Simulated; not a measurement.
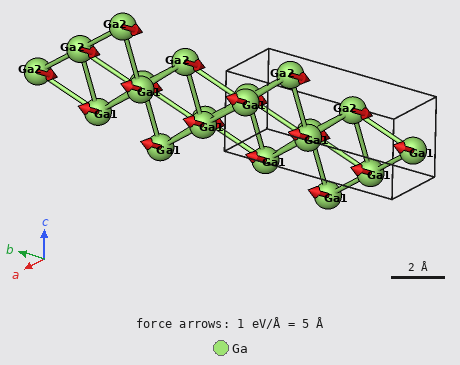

A changed version of a crystal of Ga (set up in C2/c), with the computed forces as red arrows. Besides, all lengths are scaled by −0.8 % (volume −2.5 %). A ball-and-stick model of the conventional cell (2 times the calculation's cell), repeated 2 × 2 × 1 with one cell outlined, seen from a free direction. Lengths and directions refer to the drawn axes.

Theory: DFT, PBEsol, PAW with the program's default frozen-core files, scalar-relativistic. (plane-wave cutoff 420 eV; k-point mesh 14 × 14 × 11; occupations fermi dirac; smearing width 0.03 eV; no spin polarisation)

Question: Where do the forces point?

Answer: The atoms keep their fractional coordinates. No relaxation follows. It lowers the energy by 3.4 meV per atom. Pressure: −1.9 GPa before, −0.5 GPa after. The principal stresses (compression positive) are −0.6 GPa along [1 0 1] and −0.4 GPa across it. The largest forces, 0.2 eV/Å, act on Ga1 and Ga2; on Ga1 it points along +b. Among the bonded contacts that change: Ga–Ga 2.920 → 2.895 Å, Ga–Ga 2.863 → 2.839 Å, Ga–Ga 2.766 → 2.743 Å, Ga–Ga 2.688 → 2.666 Å. The space group stays C2/c (No. 15).

Of two timed runs behind this (inputs of 2 atoms), the shorter needed 23 s of wall time and the longer 42 s, on one thread of Arm Neoverse V2. Launch command: `dft run input.yaml --threads 1 --pin off --max-ram 3072MiB --backend cpu --events-out ev --progress --plain --runs-dir out`. The hosts were shared, so the times are rough. The program was a development build.
